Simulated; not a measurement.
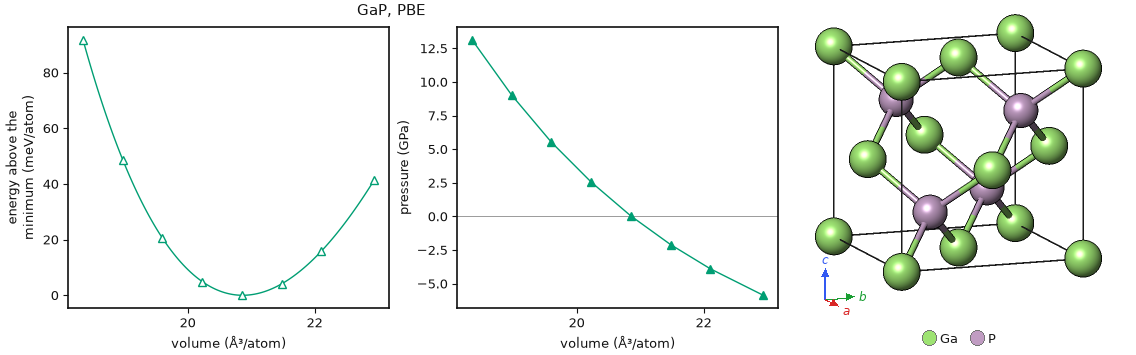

The picture above shows the energy above the minimum and pressure against volume for GaP, space group F-43m (No. 216). The conventional cell is drawn beside the plot.

Cell as given: a = 3.893 Å, b = 3.893 Å, c = 3.893 Å, α = 60.00°, β = 60.00°, γ = 60.00°; 2 atoms.

Method: third-order Birch-Murnaghan fit to density functional energies at scaled volumes of the given relaxed cell, shape and atoms relaxed at each volume (as far as symmetry leaves them free); energies count from the fitted minimum; plane waves with PAW datasets, Γ-centred k mesh. Level: PBE, no spin polarisation.

```tsv
setting	value
wave cutoff	420 eV
k mesh	8×8×8
occupations	Gaussian
smearing width	0.02 eV
```

Give the fitted equation-of-state parameters.

A third-order Birch–Murnaghan fit gives V0 = 20.87 Å³/atom, B0 = 76.7 GPa and B′ = 4.5.

What does the pressure do across the range?

It falls from 13.14 GPa at volume 18.352 Å³/atom to −5.86 GPa at 22.940 Å³/atom, and changes sign near 20.87 Å³/atom.

Wall-clock times with 2 atoms in the input, where recorded: PBE single point (7 runs), 1.4 to 2 s each; PBE cell relaxation, 6.5 s. They ran on one thread of Arm Neoverse V2. This isn't a like-for-like benchmark. The hosts were shared, so the times are rough. The program was a development build.
